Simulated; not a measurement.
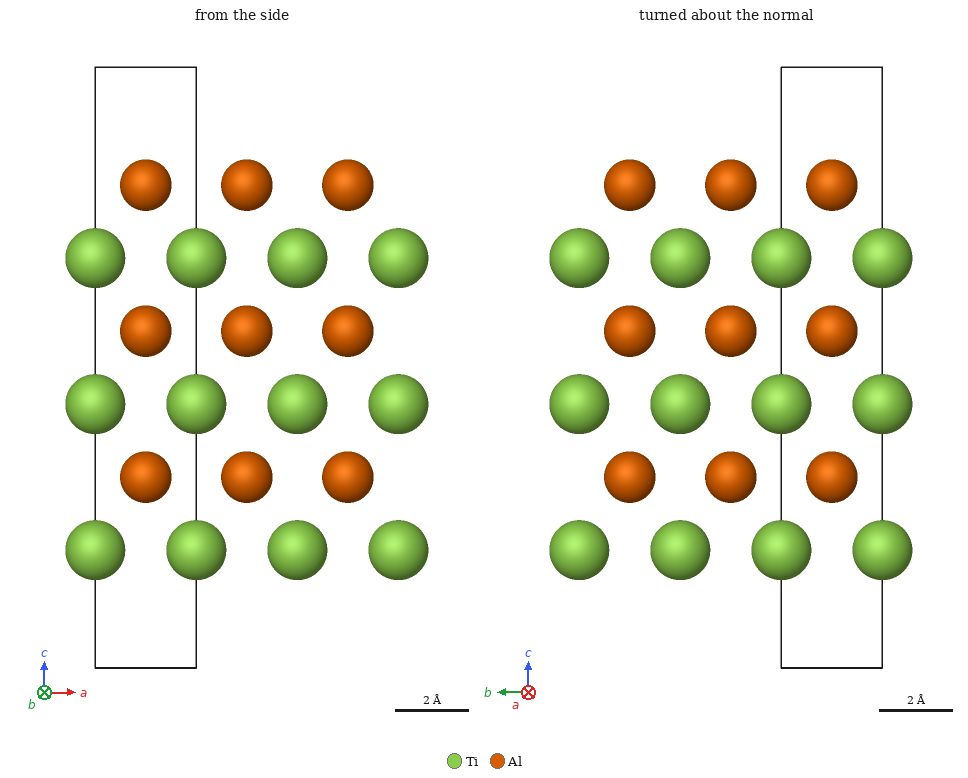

A spheres-only picture of a periodic slab, seen from the side and turned about the normal. The surface normal points up in side views; the box is the simulation cell. 3×3 cells are drawn in the plane, with atoms at the edges repeated.

The cell holds 3 Ti, 3 Al.

Which species face the vacuum on either side?

Answer. The top face ends in Al, the bottom face in Ti. The faces differ, so the slab can carry a dipole.

Read the thickness off the scale bar.

Answer. About 10 Å from the lowest to the highest atom, with about 7 Å of vacuum to the next image.

What is the order of the atomic planes, starting from the top?

Answer. Six planes: Al / Ti / Al / Ti / Al / Ti.

The cell started as a structure as deposited in the Crystallography Open Database. The crystal was then opened or pressed together across a cut. An electronic-structure calculation with the program was run on it.

The PBEsol single point behind this (6 atoms in its input) took 18 s of wall time on 2 threads of Intel Xeon 6975P-C (Granite Rapids), with a peak memory of 0.81 GiB. The host was shared, so the time is rough. The program was a development build.
